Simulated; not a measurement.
## Band-structure calculation of KCaCl3 (part 2 of 2)

KCaCl3 (5 atoms in the cell); DFT, HSE06, plane waves, PAW, no spin polarisation; cutoff 420 eV, 4×4×4 k-mesh, fixed occupations. The structure derives from a Materials Project entry. The geometry comes from this level: r2SCAN (a point of a series of strains). It belongs to a series of runs on one base structure; here: epitaxial_xy strain +1.7%.

Geometry of the input (Å; fractional positions):
```
3.8594  -3.8557  -0.0197
3.8594  3.8557  -0.0197
-0.0290  0.0000  5.3742
K  0.9840  0.9840  1.0888
Ca 0.5010  0.5010  0.4758
Cl 0.4982  1.0019  0.4494
Cl 0.5132  0.5132  0.9724
Cl 1.0019  0.4982  0.4494
```

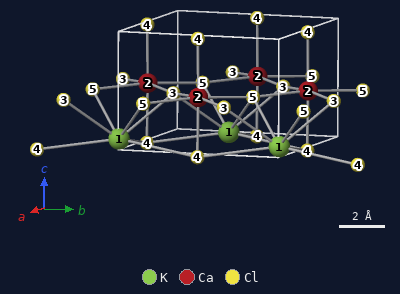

Figure 1. The structure as given in the input (ball-and-stick view of the cell 2 times as large as that of the calculation, set on its symmetry axes, seen slightly off an axis; bonded neighbours outside the cell are drawn too; atoms are numbered from 1 in the order of the input).

```
hybrid outer 2: dexx = +2.531e-7 eV, tail = 6.82e-9 eV, Δε = 1.71e-3 eV (about 3.90e-5 eV left of the loop's levels), ΔF = 8.35e-4 eV/Å (tail 4.31e-4)
the search or the solves at the SCF's close seem to have found levels that the self-consistency loop had missed (the run counts 4). By its estimate they hold under 1e-12 electrons; where the run keeps them, the occupations were computed again with them
NSCF: frozen V_eff on 7 k-points
hybrid SCF converged: 2 outer / 10 inner (+2 warm-up), last move |dexx| = 2.53e-7 eV, tail = 6.82e-9 eV
Stability not checked: this state was not tested for a lower state beside it, because the functional holds exact exchange (a hybrid, or Hartree-Fock), whose exchange loop this test does not read (fock_operator; see scf.lower_state_search)
Free energy (F): -6608.284176 eV
Frozen-core exchange: fock
Harris-Foulkes:  -6608.284176 eV  (|F-HF|=5.93e-10)
Internal energy: -6608.284176 eV  (E = F + TS)
E sigma→0 (E₀):  -6608.284176 eV
Fermi energy:    0.027335 eV
--- Per-component energies (eV) ---
  E_band       = -441.193558
  E_kinetic    = 1016.116136
  E_local      = -2427.942395  (includes V_loc(G=0)·N_el)
  E_nonlocal   = 160.399318
  E_hartree    = 832.711341
  E_xc         = -476.975717
  E_vxc        = -559.935620  (∫ρ·V_xc dr)
  E_exx        = -98.872309  (= α·E_x^exact, valence–valence)
  E_paw        = -3641.862433  (= ΣΔE_a)
  E_vpaw       = -97.509168  (= ΣTr[D̂ρ^β])
  E_aug_tail   = 0.000259  (compensation charges beyond the density's cutoff)
  E_ewald      = -1971.231574
  E_core_change = -0.626803  (= ΣΔE_core)
  E_smearing   = -0.000000  (= −TS)
  E_closure    = 0.000000  (closes the sum)
  Σ components = -6608.284176   (vs F -6608.284176, Δ=0.00e0)
--- Forces (eV/Å), atoms counted from 1 ---
  atom   1  K     -0.00109842     0.00000000     0.00660936
  atom   2  Ca    -0.00240513     0.00000000     0.00718788
  atom   3  Cl     0.00042226     0.00146888    -0.00292714
  atom   4  Cl     0.00264296     0.00000000    -0.00794044
  atom   5  Cl     0.00042226    -0.00146888    -0.00292714
  max |Σ_I F_I| component: 1.61e-5 eV/Å
--- Stress (GPa, compression-positive) ---
       -0.518708       0.000000      -0.025589
        0.000000      -0.494378       0.000000
       -0.025589       0.000000       0.343056
  P = ⅓ Tr σ = -0.2233 GPa (-2.233 kbar)
--- Band table (eV; the first three rows and the last of 24) ---
  k-point 0: bands = ["-40.9693", "-30.1977", "-20.5457", "-20.5456", "-20.5426", "-14.0677", "-13.7178", "-13.6328", "-12.3114", "-12.3109", "-12.2998", "-1.7669", "-1.7584", "-1.6712", "-0.6258", "-0.6030", "-0.5751", "-0.3314", "-0.2921", "-0.2821", "6.1102", "7.1624", "7.3380", "7.3507", "8.7068"]
  k-point 1: bands = ["-40.9693", "-30.1976", "-20.5637", "-20.5452", "-20.5452", "-14.0240", "-13.7159", "-13.5917", "-12.3108", "-12.3098", "-12.2947", "-1.7913", "-1.6819", "-1.6733", "-0.7425", "-0.7080", "-0.6535", "-0.6097", "-0.4241", "-0.4133", "6.7121", "7.2411", "7.8404", "7.8426", "8.7728"]
  k-point 2: bands = ["-40.9692", "-30.1975", "-20.5845", "-20.5448", "-20.5448", "-13.9899", "-13.7139", "-13.5393", "-12.3103", "-12.3088", "-12.2897", "-1.9061", "-1.5796", "-1.5697", "-1.1085", "-0.8294", "-0.7781", "-0.6681", "-0.4959", "-0.4903", "7.3336", "7.8614", "8.1009", "8.4901", "8.5040"]
  k-point 23: bands = ["-40.9690", "-30.1971", "-20.5830", "-20.5787", "-20.5786", "-13.7065", "-13.7036", "-13.5320", "-12.3389", "-12.2825", "-12.2803", "-2.7776", "-1.7055", "-1.6150", "-1.6105", "-1.4167", "-1.3863", "-0.1674", "0.0157", "0.0273", "7.6819", "8.8567", "8.9270", "8.9363", "9.3402"]
```

File rho_z.tsv:
```
# z_ang	rho[e/angstrom^3]
# format = dft-planar-average/11
# lattice	3.859414145	-3.855695797	-0.019723575
# lattice	3.859414145	3.855695797	-0.019723575
# lattice	-0.028972265	0.000000000	5.374244219
# sites	5
# site	19	7.563833157	0.000000000	5.812781745
# site	20	3.853038860	0.000000000	2.537384719
# site	17	5.776225250	1.941999630	2.385698212
# site	17	3.932936367	0.000000000	5.205761457
# site	17	5.776225250	-1.941999630	2.385698212
0.000000	3.014815e-1
0.149287	3.450419e-1
0.298573	3.626678e-1
0.447860	3.493050e-1
0.597147	3.147304e-1
0.746434	2.673796e-1
0.895720	2.122433e-1
1.045007	1.599534e-1
1.194294	1.244236e-1
1.343581	1.147634e-1
1.492867	1.342013e-1
1.642154	1.841848e-1
1.791441	2.645524e-1
1.940728	3.638248e-1
2.090014	4.587469e-1
2.239301	5.316462e-1
2.388588	5.788017e-1
2.537874	5.992618e-1
2.687161	5.810487e-1
2.836448	5.097841e-1
2.985735	3.937594e-1
3.135021	2.687215e-1
3.284308	1.685527e-1
3.433595	1.028309e-1
3.582882	6.497790e-2
3.732168	4.544753e-2
3.881455	3.759120e-2
4.030742	3.819657e-2
4.180028	4.634583e-2
4.329315	6.261081e-2
4.478602	8.793549e-2
4.627889	1.211340e-1
4.777175	1.556251e-1
4.926462	1.852070e-1
5.075749	2.139771e-1
5.225036	2.523692e-1
```

File v_z.tsv:
```
# z_ang	v_es[eV]	v_tot[eV]
# format = dft-planar-average/11
# xc	hse06
# density_cutoff_ev	1680
# datasets	K=:simpson_from_first_knot:soft:fock:shift=0	Ca=:simpson_from_first_knot:soft:fock:shift=0	Cl=:simpson_from_first_knot:soft:fock:shift=0
# lattice	3.859414145	-3.855695797	-0.019723575
# lattice	3.859414145	3.855695797	-0.019723575
# lattice	-0.028972265	0.000000000	5.374244219
# sites	5
# site	19	7.563833157	0.000000000	5.812781745
# site	20	3.853038860	0.000000000	2.537384719
# site	17	5.776225250	1.941999630	2.385698212
# site	17	3.932936367	0.000000000	5.205761457
# site	17	5.776225250	-1.941999630	2.385698212
0.000000	6.732892e-1	-5.780649e0
0.149287	4.579855e-1	-6.133254e0
0.298573	6.705267e-1	-5.957574e0
0.447860	1.249652e0	-5.312194e0
0.597147	2.022177e0	-4.403113e0
0.746434	2.768190e0	-3.461561e0
0.895720	3.455546e0	-2.579805e0
1.045007	4.106229e0	-1.763420e0
1.194294	4.602083e0	-1.216652e0
1.343581	4.756510e0	-1.193590e0
1.492867	4.423359e0	-1.698909e0
1.642154	3.402773e0	-3.150097e0
1.791441	1.606786e0	-5.543140e0
1.940728	-5.755862e-1	-8.324489e0
2.090014	-2.662957e0	-1.096316e1
2.239301	-4.280937e0	-1.299199e1
2.388588	-5.166725e0	-1.410773e1
2.537874	-5.151642e0	-1.407986e1
2.687161	-4.223163e0	-1.291073e1
2.836448	-2.488875e0	-1.071927e1
2.985735	-2.077997e-1	-7.833816e0
3.135021	2.153669e0	-4.745234e0
3.284308	4.015465e0	-2.111788e0
3.433595	5.208038e0	-1.604410e-1
3.582882	5.949235e0	1.185844e0
3.732168	6.396939e0	1.992804e0
3.881455	6.656048e0	2.539231e0
4.030742	6.760154e0	2.747398e0
4.180028	6.707810e0	2.646823e0
4.329315	6.461601e0	2.261468e0
4.478602	5.908709e0	1.470596e0
4.627889	5.035601e0	2.978971e-1
4.777175	4.037227e0	-1.053304e0
4.926462	3.053459e0	-2.445674e0
5.075749	2.110257e0	-3.815908e0
5.225036	1.265762e0	-4.950616e0
```

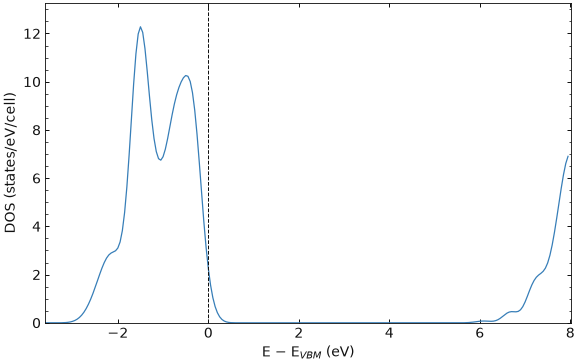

Figure 2. Density of states (the curve is built from the levels of the k mesh with Gaussians 0.4 eV wide, which also blur the band edges), with energies from the valence-band top. There is a gap of 6.08 eV on the k-point mesh. Small ripples come from the finite k-point mesh.

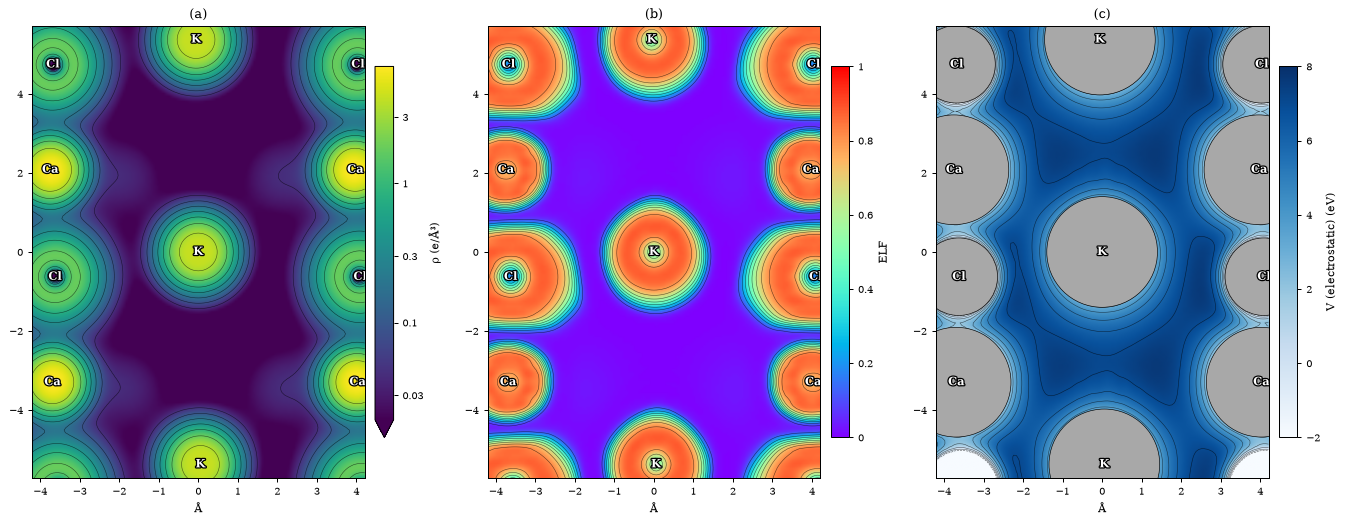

Figure 3. (a) valence charge density (pseudo); (b) ELF; (c) electrostatic potential energy of an electron on the (010) plane of the conventional cell. Grey discs, where drawn, cover atomic cores. The section cuts through K, Ca and Cl sites. Away from the nuclei the density in this plane falls to 0.002 e/Å³ at its lowest. The strong features right at K and Ca lie inside the PAW spheres (semicore, d or f shells) and say nothing about bonding. Outside the cores the potential energy rises away from the atoms and is highest about 2.1 Å from the nearest atoms; outside the discs it spans about 9 eV, and its zero is arbitrary. The fields are those of the smooth PAW valence density.

Time and hardware: the HSE06 single point behind this (5 atoms in its input) needed 80 s (wall time) on 4 threads of Arm Neoverse V2, with a peak memory of 3.3 GiB. Command: `dft run input.yaml --threads 4 --pin off --max-ram 4608MiB --backend cpu --events-out ev --progress --plain --runs-dir out`. The host was shared, so the time is rough. The program was a development build.
